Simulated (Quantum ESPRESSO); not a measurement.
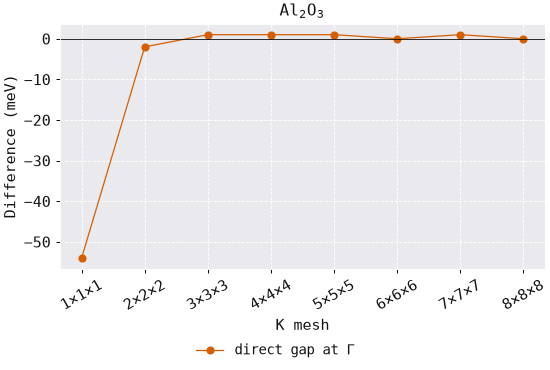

Gaps of Al2O3, space group R-3, 10 atoms in the primitive cell (a = 4.798 Å, c = 13.388 Å (hexagonal axes)) as the k mesh is raised, all else fixed. The plot shows differences from the last run. The cell is at 4 GPa in PBEsol. Method: PBEsol, GBRV 1.5 PBEsol, no spin polarisation, no spin-orbit coupling, 612 eV cutoff, cold smearing of 0.05 eV (Quantum ESPRESSO).

Which k mesh is enough for 10 meV?

Answer. The direct gap at Γ starts −54 meV from the last run and stays within 10 meV of it from 2×2×2 on.

```
k mesh  direct gap at Γ (eV)
 1×1×1                 5.932
 2×2×2                 5.984
 3×3×3                 5.987
 4×4×4                 5.987
 5×5×5                 5.987
 6×6×6                 5.986
 7×7×7                 5.987
 8×8×8                 5.986
```

LDA, GGA and most meta-GGA functionals understate gaps. The usual form of Al2O3 is corundum.

Run times: 8 timed runs behind this (PBEsol single point; inputs of 10 atoms) needed 9.8 s to 4.3 min of wall time each (median 59 s), on one thread of Arm Neoverse V1. Launch command: `OMP_NUM_THREADS=1 pw.x -in pw.in > pw.out`. The hosts were shared, so the times are rough. Quantum ESPRESSO was version 7.5.
